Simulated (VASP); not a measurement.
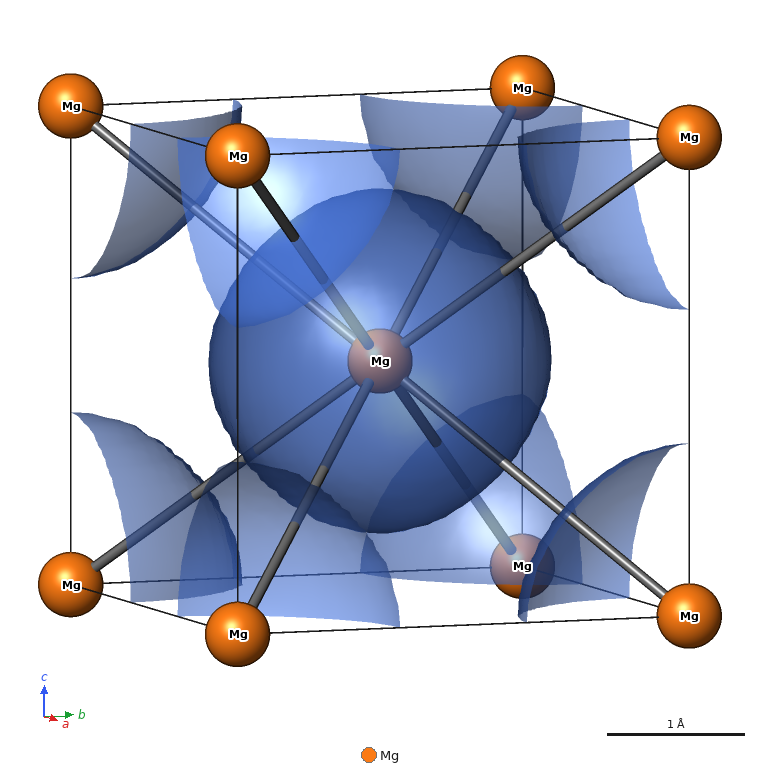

Figure 1: Mg. Isosurface of the electron localisation function at 0.55 (blue), seen slightly off an axis. Core shells and regions of very low density are left out. Sticks mark near contacts.

Space group Im-3m; a cell that goes back to a database of computed crystals (as listed there, or changed since), not necessarily the ambient phase.

Computed with Kohn-Sham DFT of a periodic cell, r2SCAN, VASP PAW PBE potentials, recommended (VASP 6.6.1).

**Identify the bonds, lone pairs and shells in this picture.**

The surface consists of one network that runs through the whole crystal, counted in one cell of 2 atoms. Any copies at cell faces, edges or corners count once. There are no localised bonds or lone pairs at this value.

Values along some short contacts:
Mg–Mg (3.04 Å): the ELF reaches about 0.60 near the midpoint.

Time and hardware: the r2SCAN single point behind this took 24 s on one MPI rank of Intel Xeon Platinum 8488C (Sapphire Rapids). Command: `mpirun -np 1 vasp_std > vasp.out`. The host was shared, so the time is rough.
